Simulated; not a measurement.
Read the following structure.

```
K Br
1.0
     4.14829    0.00000    0.00000
     0.00000    4.14829    0.00000
     0.00000    0.00000    4.14829
K Br
1 1
Direct
  0.00000 0.00000 0.00000
  0.50000 0.50000 0.50000
```

Characterise the structure given above.

The formula is KBr. The symmetry is that of Pm-3m (No. 221), on a primitive cubic lattice. This arrangement goes by the name caesium chloride (CsCl, B2) type. Content of the cell: 1 K, 1 Br (Z = 1). Each K atom is coordinated by eight Br in a cubic arrangement at 3.59 Å. Each Br has eight K in a cubic arrangement at 3.59 Å. The bonds build a three-dimensional framework.

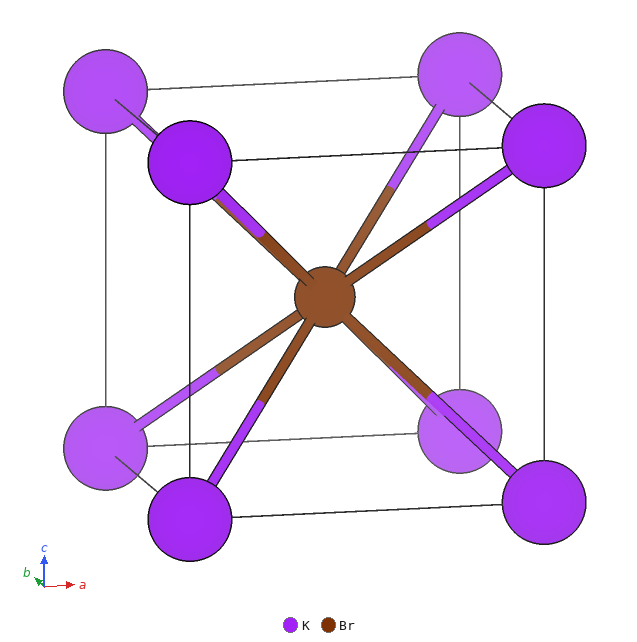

The image is a ball-and-stick drawing of a crystal, viewed slightly off an axis. The wireframe shows the conventional unit cell.

Origin of the cell: a structure as deposited in the Crystallography Open Database. The cell was then strained or its atoms displaced on purpose. It was run through an electronic-structure code as a DFT input.

The PBEsol single point behind this (2 atoms in its input) took 1.8 s of wall time on one thread (processor not recorded). The program was a development build.
